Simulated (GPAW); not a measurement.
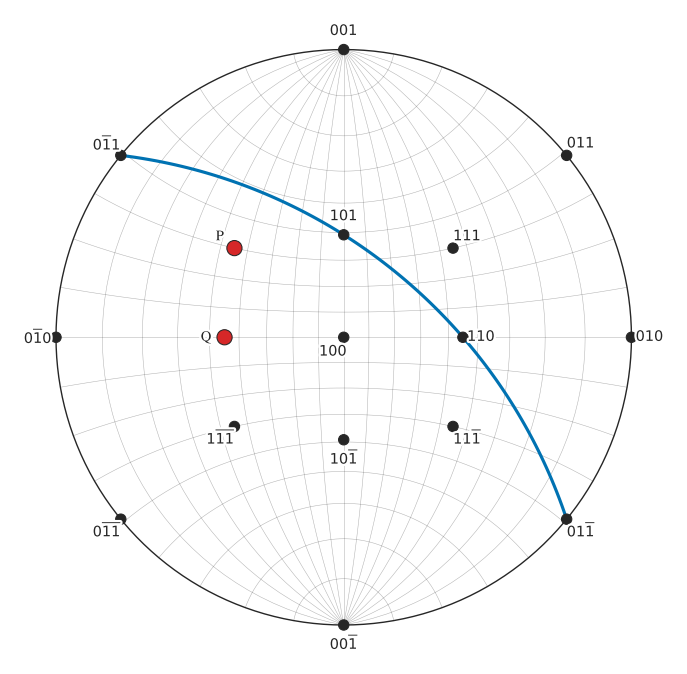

Stereographic projection of plane normals (upper hemisphere) centred on (1 0 0). Crystal: ZnPt, an entry of the Crystallography Open Database, as set up for an electronic-structure calculation. Geometry calculated from the standardised cell; symmetry tolerance 0.002 Å.

a = 2.864 Å, b = 2.864 Å, c = 3.510 Å, α = 90.00°, β = 90.00°, γ = 90.00°.

Question: Index the poles marked P, Q.

Answer: P is (1 −1 1), 52.2° from the centre; Q is (1 −1 0), 45.0° from the centre.

Question: Which zone does the coloured great circle trace?

Answer: The zone [1 −1 −1]: its poles satisfy h − k − l = 0.

Question: What is the angle between the normals of (1 0 0) and (0 0 1), and what are their d_hkl = 1/|g|?

Answer: 90.0°; d = 2.864 Å and 3.510 Å.

The PBE single point behind this (2 atoms in its input) needed 40 s (wall time) on one thread of Arm Neoverse V1. The host was shared with other jobs.
